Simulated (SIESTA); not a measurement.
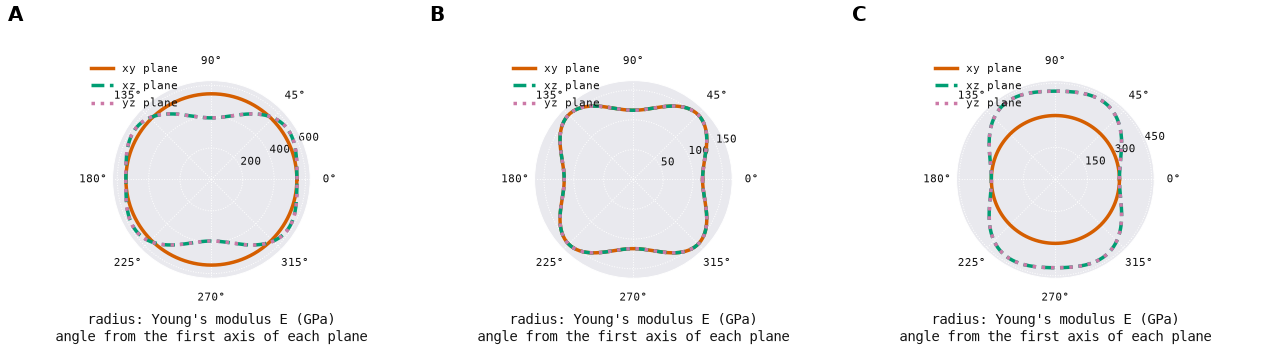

Each panel shows the Young's modulus as a function of direction in the xy, xz and yz planes for one of these solids: MoP, P-6m2 (No. 187), 14.3 Å³/atom; Si, Fd-3m (No. 227), 20.3 Å³/atom; ZrB₂, P6/mmm (No. 191), 10.1 Å³/atom.

How it was computed, with SIESTA 5.4.2: DFT in numerical atomic orbitals with pseudopotentials, no spin polarisation; elastic constants in Voigt order on the axes of the given cell. Level: PBEsol.

Which panel belongs to which solid?

Answer. A is ZrB₂ (E along x, y, z: 545, 546, 392 GPa); B is Si (E along x, y, z: 116, 116, 116 GPa); C is MoP (E along x, y, z: 299, 299, 413 GPa).

For MoP, limits of the calculation: mulliken charges of long orbitals.

For Si, limits of the calculation: mulliken charges of long orbitals.

For ZrB₂, limits of the calculation: mulliken charges of long orbitals.

Timing: 3 timed runs behind this (PBEsol elastic-constant; inputs of 2 to 3 atoms) took 8.9 to 33 min of wall time each, on one thread of various AMD EPYC, Arm Neoverse and Intel Xeon processors. The hosts were shared with other jobs.
